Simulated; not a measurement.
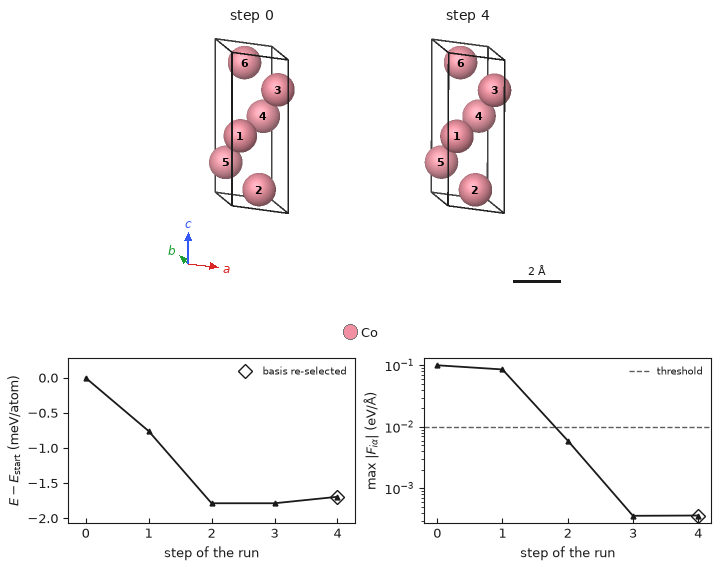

First and last geometry of a relaxation of crystalline Co (set up in Cmcm), with the history of the run. A spheres-only model of the reduced cell, seen slightly off an axis. Lengths and directions refer to the drawn axes.

Case: film's bulk on the substrate's plane, third vector and atoms relaxed.

Computed with DFT PBE, scalar-relativistic, plane waves, PAW. (plane-wave cutoff 420 eV; k-point mesh 9 × 5 × 16; occupations gaussian; smearing width 0.1 eV; collinear spin; cell relaxed at fixed a, b, gamma; force threshold 0.01 eV/Å; at most 50 steps)

Question: Did the run converge, and what did it change?

Answer: It converged. The largest moves relative to the cell, 0.023 Å, are those of Co1, Co2, Co3, Co4, Co5 and Co6. Co5 goes roughly along [−3 0 1]. Cell: a 2.523 → 2.507 Å (−0.6 %), b unchanged at 3.868 Å, c 6.738 → 6.718 Å (−0.3 %), β 99.3° → 98.9°. Volume −0.8 %. Near-neighbour distances that change, for instance: Co1–Co4 2.415 → 2.435 Å, Co1–Co1 2.523 → 2.507 Å, Co1–Co4 (another image) 2.434 → 2.419 Å. The space group, which depends on the tolerance, stays Cmcm (No. 63). After 3 accepted moves (4 points after the start) the energy has fallen by 1.7 meV per atom. The largest force component goes from 0.1 to 0.00036 eV/Å. Pressure: 1.51 GPa at the start and 3.21 GPa at the end. The SCF was repeated once at an unchanged geometry on a basis and grid sized afresh for the cell, which shifted the energy by 0.1 meV per atom at most.

The PBE cell relaxation behind this (6 atoms in its input) took 89 s on 8 threads of Arm Neoverse V2, with a peak memory of 1.6 GiB. Launch command: `dft run input.yaml --threads 8 --pin off --max-ram 20480MiB --backend cpu --events-out ev --progress --plain --runs-dir out`. The host was shared, so the time is rough. The program was a development build.
